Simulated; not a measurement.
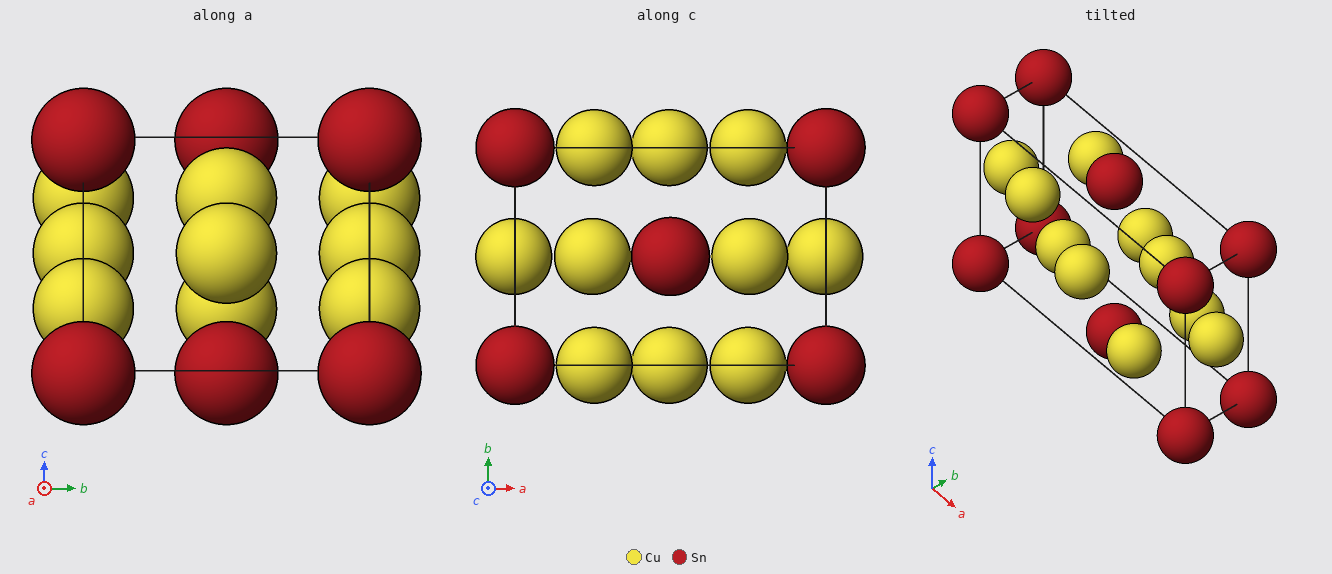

View along the a axis, along the c axis and slightly off an axis, drawn as a spheres-only model. One conventional unit cell is outlined, and atoms on its boundary appear in each equivalent place.

The cell measures a = 7.286 Å, b = 4.199 Å, c = 4.157 Å, α = 90.00°, β = 124.55°, γ = 90.00°.

Q: Which compound is drawn?

A: Cu3Sn. The cell holds 6 Cu, 2 Sn, counting shared atoms by their share.

Q: Which of the Bravais lattices applies?

A: Base-centred monoclinic.

Q: Determine the space group.

A: Cm (No. 8), with Cu on 2a, Cu on 2a, Cu on 2a and Sn on 2a.

It goes back to a structure listed in the Materials Project. The cell was then strained or its atoms displaced on purpose. An electronic-structure calculation with the program was run on it.

At this level of theory the cell isn't at rest (compressed, at 17 GPa), so its distances can differ from those at equilibrium, the more so the softer the solid.

Time and hardware: the PBE single point behind this (4 atoms in its input) needed 50 s of wall time on one thread (processor not recorded). Command: `dft run input.yaml --threads 1 --pin off --max-ram 1331MiB --backend cpu --events-out ev --progress --plain --runs-dir out`. The program was a development build.
